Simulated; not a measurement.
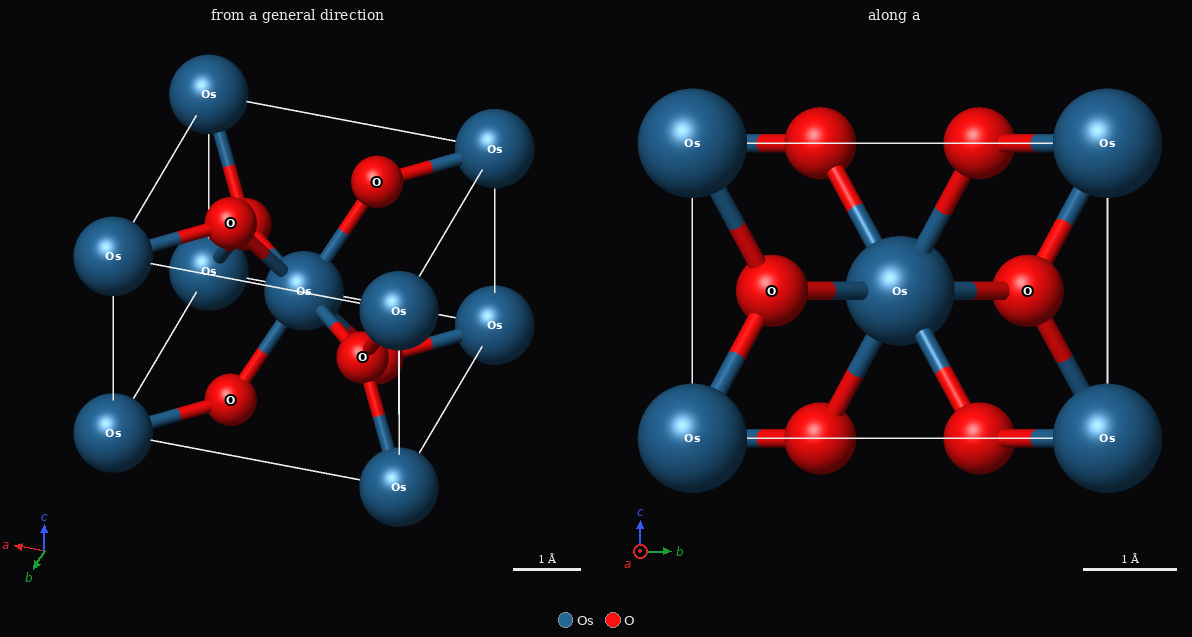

Ball-and-stick drawing of the structure, looking from a general direction and along the a axis. The conventional unit cell is drawn as a box.

Question: Find the formula by counting the atoms in the cell.

Answer: OsO2. The cell holds 2 Os, 4 O, counting shared atoms by their share.

Question: State the space group and its number.

Answer: P4_2/mnm (No. 136), with Os on 2a and O on 4f.

Question: Does the bonding give isolated units, chains, sheets or a framework?

Answer: The bonds build a three-dimensional framework.

Source of the structure: a structure listed in the Materials Project. Earlier steps of the study may have refined or changed the cell and positions. An electronic-structure calculation with the program was run on it.

Timing: a run of the PBE single point behind this (6 atoms in its input) took 8.1 s of wall time on one thread of Arm Neoverse V2, with a peak memory of 0.43 GiB. The host was shared, and the program was a development build.
